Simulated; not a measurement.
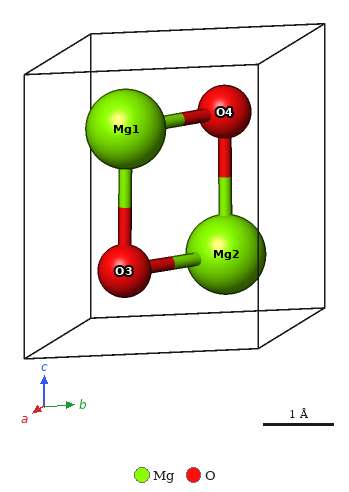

Figure 1. The input geometry of run 1 (ball-and-stick view of the cell of the calculation, seen slightly off an axis; atoms are numbered from 1 in the order of the input). Near neighbours in the crystal (not all of them lie inside the picture): Mg has 5 O at 1.98 to 2.09 Å; O has 5 Mg at 1.98 to 2.09 Å.

**MgO: a failed or faulty run and its cure**

System: MgO (Pm, 4 atoms in the cell, total charge −4).
Method of run 1: DFT, LDA, plane waves, PAW, no spin polarisation.

The structure derives from a Materials Project entry. Some settings of this run were made unusual or wrong on purpose. Text and figures count atoms from 1; the logs count them from 0 in places.

**Input, run 1**
```yaml
crystal:
  lattice:
    - [3.4863778627, 0.0, 0.0]
    - [-1.7431889314, 3.0192917963, 0.0]
    - [0.0, 0.0, 4.17804122]
  atoms:
    - { symbol: Mg, position: [0.6786635921, 0.3421156923, 0.75] }
    - { symbol: Mg, position: [0.3453302587, 0.6754490256, 0.25] }
    - { symbol: O, position: [0.6666666667, 0.3333333333, 0.25] }
    - { symbol: O, position: [0.3333333333, 0.6666666667, 0.75] }
basis:
  ecutwfc: 420
kpoints:
  mp_grid: { grid: [6, 6, 6] }
hamiltonian:
  xc: lda
scf:
  occupations: { method: gaussian, width: 0.05 }
  max_iter: 100
output:
  forces: true
  eigenvalues: true
  stress: true
total_charge: -4
```

Command:
```bash
dft run input.yaml --threads 1 --pin off --max-ram 2560MiB --backend cpu --events-out ev --progress --plain --runs-dir out
```

Hardware: 1 thread of AMD EPYC (Zen 3), 189 GiB of memory available, shared host.

**Output, shortened to warnings, some set-up lines, iterations and results (run 1)**
```
Basis set: ecut = 420 eV, 823 PW (Γ)
Symmetry: 2 space group operations
k-points: 80 of 216 (time reversal used)
Initial density: superposition of atomic densities (neutral atoms scaled as one to the charged cell's electrons: chi_scale 0, normalization atom), corrected by the library's trained network
[...]
SCF iter   1: F=—  HF=-4900.407417 eV  |F-HF|=—  |Δ(HF+E_count)|=         —  Δρ=4.43e-1  dr2=6.83e1  ethr=1.77e-3  ⟨swp⟩=6.0  Hψ=8261  notcnv=0
SCF iter   2: F=—  HF=-4878.753982 eV  |F-HF|=—  |Δ(HF+E_count)|=    2.17e1  Δρ=2.57e-1  dr2=1.59e1  ethr=1.77e-3  ⟨swp⟩=5.4  Hψ=7057  notcnv=0  defer=3
SCF iter   3: F=—  HF=-4869.982832 eV  |F-HF|=—  |Δ(HF+E_count)|=    8.77e0  Δρ=3.15e-2  dr2=7.02e-1  ethr=1.77e-3  ⟨swp⟩=4.2  Hψ=5960  notcnv=0
SCF iter   4: F=—  HF=-4869.752425 eV  |F-HF|=—  |Δ(HF+E_count)|=   2.30e-1  Δρ=1.58e-2  dr2=6.98e-2  ethr=1.77e-3  ⟨swp⟩=2.0  Hψ=4164  notcnv=0
SCF iter   5: F=—  HF=-4869.726932 eV  |F-HF|=—  |Δ(HF+E_count)|=   2.55e-2  Δρ=2.48e-3  dr2=2.05e-3  ethr=1.94e-4  ⟨swp⟩=3.3  Hψ=3078  notcnv=0  defer=1
SCF iter   6: F=—  HF=-4869.726557 eV  |F-HF|=—  |Δ(HF+E_count)|=   3.75e-4  Δρ=1.12e-3  dr2=3.13e-4  ethr=5.70e-6  ⟨swp⟩=2.0  Hψ=3260  notcnv=0
SCF iter   7: F=—  HF=-4869.726409 eV  |F-HF|=—  |Δ(HF+E_count)|=   1.48e-4  Δρ=1.56e-4  dr2=7.65e-6  ethr=8.69e-7  ⟨swp⟩=2.0  Hψ=3200  notcnv=0
SCF iter   8: F=—  HF=-4869.726408 eV  |F-HF|=—  |Δ(HF+E_count)|=   1.20e-6  Δρ=1.23e-4  dr2=4.96e-6  ethr=2.12e-8  ⟨swp⟩=2.0  Hψ=2611  notcnv=0
SCF iter   9: F=-4869.726407 eV  HF=-4869.726407 eV  |F-HF|=1.05e-8  |Δ(HF+E_count)|=   1.27e-6  Δρ=1.10e-5  dr2=2.61e-8  ethr=2.78e-10  ⟨swp⟩=4.9  Hψ=8726  notcnv=0
SCF 1 converged in 9 iterations: F = -4869.726407 eV  dr2 = 2.61e-8
SCF converged after 9 iterations
Free energy (F): -4869.726407 eV
Harris-Foulkes:  -4869.726407 eV  (|F-HF|=1.05e-8)
Internal energy: -4869.726158 eV  (E = F + TS)
E sigma→0 (E₀):  -4869.726282 eV
Entropy (-TS):   -0.000249 eV (-0.062 meV/atom)
Fermi energy:    14.077074 eV
--- Per-component energies (eV) ---
  E_band       = -642.596320
  E_kinetic    = 577.116508
  E_local      = -3601.148255  (includes V_loc(G=0)·N_el)
  E_nonlocal   = 302.379775
  E_hartree    = 1262.685229
  E_xc         = -247.690460
  E_vxc        = -320.274328  (∫ρ·V_xc dr)
  E_paw        = -836.926020  (= ΣΔE_a)
  E_vpaw       = -126.044649  (= ΣTr[D̂ρ^β])
  E_aug_tail   = 0.005222  (compensation charges beyond the density's cutoff)
  E_ewald      = -2326.642958
  E_core_change = 0.494802  (= ΣΔE_core)
  E_smearing   = -0.000249  (= −TS)
  E_closure    = 0.000000  (closes the sum)
  E_deformation_potential = -62.366332  (in the stress; not in F)
  Σ components = -4869.726407   (vs F -4869.726407, Δ=0.00e0)
--- Forces (eV/Å), atoms counted from 1 ---
  atom   1  Mg    -0.09311153    -0.07292170    -0.00000000
  atom   2  Mg    -0.05271102    -0.07289714    -0.00000000
  atom   3  O      0.05217396     0.07288801     0.00000000
  atom   4  O      0.09365454     0.07293765     0.00000000
  max |Σ_I F_I| component: 6.83e-6 eV/Å
--- Stress (GPa, compression-positive) ---
       -5.172018       0.138667      -0.000000
        0.138667      -5.172458      -0.000000
       -0.000000      -0.000000      -6.080277
  P = ⅓ Tr σ = -5.4749 GPa (-54.749 kbar)
```

What should be changed in this input?

The input was spoiled on purpose: a charge that the system can't hold (`total_charge`). So large a charge makes the cell unphysical, and its energy depends on the uniform background. The run converged all the same; its numbers are those of the faulty input and shouldn't be used.

A run of the same system that converges differs from this input as follows (lines with − go, lines with + come):
```diff
-  max_iter: 100
-total_charge: -4
```

**Output, shortened to warnings, some set-up lines, iterations and results (run 2)**
```
Basis set: ecut = 420 eV, 823 PW (Γ)
Symmetry: 2 space group operations
k-points: 80 of 216 (time reversal used)
Initial density: superposition of atomic densities (neutral atoms: chi_scale 0, normalization atom), corrected by the library's trained network
[...]
SCF iter   1: F=—  HF=-4919.824798 eV  |F-HF|=—  |Δ(HF+E_count)|=         —  Δρ=1.65e-2  dr2=1.00e-1  ethr=1.77e-3  ⟨swp⟩=5.5  Hψ=7405  notcnv=0
SCF iter   2: F=—  HF=-4919.790936 eV  |F-HF|=—  |Δ(HF+E_count)|=   3.39e-2  Δρ=4.58e-3  dr2=2.82e-3  ethr=3.14e-4  ⟨swp⟩=2.3  Hψ=2998  notcnv=0
SCF iter   3: F=—  HF=-4919.789366 eV  |F-HF|=—  |Δ(HF+E_count)|=   1.57e-3  Δρ=1.80e-3  dr2=8.65e-4  ethr=8.80e-6  ⟨swp⟩=2.0  Hψ=2752  notcnv=0
SCF iter   4: F=—  HF=-4919.789077 eV  |F-HF|=—  |Δ(HF+E_count)|=   2.89e-4  Δρ=4.31e-4  dr2=4.97e-5  ethr=2.70e-6  ⟨swp⟩=2.0  Hψ=2762  notcnv=0
SCF iter   5: F=—  HF=-4919.789065 eV  |F-HF|=—  |Δ(HF+E_count)|=   1.22e-5  Δρ=5.20e-5  dr2=6.01e-7  ethr=1.55e-7  ⟨swp⟩=2.0  Hψ=2234  notcnv=0
SCF iter   6: F=-4919.789065 eV  HF=-4919.789065 eV  |F-HF|=3.84e-9  |Δ(HF+E_count)|=   1.40e-7  Δρ=4.71e-6  dr2=6.91e-9  ethr=3.13e-10  ⟨swp⟩=5.0  Hψ=6475  notcnv=0
SCF 1 converged in 6 iterations: F = -4919.789065 eV  dr2 = 6.91e-9
SCF converged after 6 iterations
Free energy (F): -4919.789065 eV
Harris-Foulkes:  -4919.789065 eV  (|F-HF|=3.84e-9)
Internal energy: -4919.789065 eV  (E = F + TS)
E sigma→0 (E₀):  -4919.789065 eV
Fermi energy:    7.493374 eV
--- Per-component energies (eV) ---
  E_band       = -652.147778
  E_kinetic    = 508.032094
  E_local      = -3644.827301  (includes V_loc(G=0)·N_el)
  E_nonlocal   = 291.384296
  E_hartree    = 1294.049246
  E_xc         = -206.397318
  E_vxc        = -266.372420  (∫ρ·V_xc dr)
  E_paw        = -835.887011  (= ΣΔE_a)
  E_vpaw       = -128.467508  (= ΣTr[D̂ρ^β])
  E_aug_tail   = 0.005086  (compensation charges beyond the density's cutoff)
  E_ewald      = -2326.642958
  E_core_change = 0.494802  (= ΣΔE_core)
  E_smearing   = -0.000000  (= −TS)
  E_closure    = -0.000000  (closes the sum)
  Σ components = -4919.789065   (vs F -4919.789065, Δ=0.00e0)
--- Forces (eV/Å), atoms counted from 1 ---
  atom   1  Mg    -0.24259569    -0.22269362    -0.00000000
  atom   2  Mg    -0.20276264    -0.22266187    -0.00000000
  atom   3  O      0.20236317     0.22265946     0.00000000
  atom   4  O      0.24298547     0.22268672     0.00000000
  max |Σ_I F_I| component: 9.69e-6 eV/Å
--- Stress (GPa, compression-positive) ---
       -3.754580       0.075099       0.000000
        0.075099      -3.755055      -0.000000
        0.000000      -0.000000      -4.199843
  P = ⅓ Tr σ = -3.9032 GPa (-39.032 kbar)
```

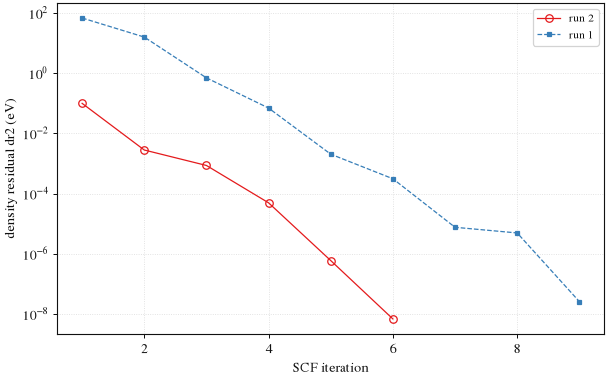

Figure 2. Convergence of the two runs: density residual dr2 against the SCF iteration. Run 2 takes 6 iterations in all, and run 1 takes 9.

**The two runs side by side**

| quantity | run 1 | run 2 |
| --- | --- | --- |
| outcome | converged | converged |
| free energy per atom (eV) | −1217.4316 | −1229.9473 |
| gap on the mesh (eV) | 0.00 | 3.34 |
| pressure (GPa) | −5.47 | −3.90 |
| largest force (eV/Å) | 0.119 | 0.330 |
| SCF iterations | 9 | 6 |
| irreducible k-points | 80 | 80 |
| plane waves at Γ | 823 | 823 |
| wall time (shared host) | 12 s | 7.2 s |

The total energies belong to different systems, so their difference says nothing on which is more stable or more accurate. A gap of 3.34 eV opens on the mesh, where run 1 has none. The pressure goes from −5.47 to −3.90 GPa. The largest force goes from 0.119 to 0.330 eV/Å. A charged cell is computed with a uniform neutralising background, so its energy and pressure depend on the cell and aren't those of a real crystal. The SCF takes 6 iterations against 9. On the same kind of shared host run 2 took about 0.6 times as long.
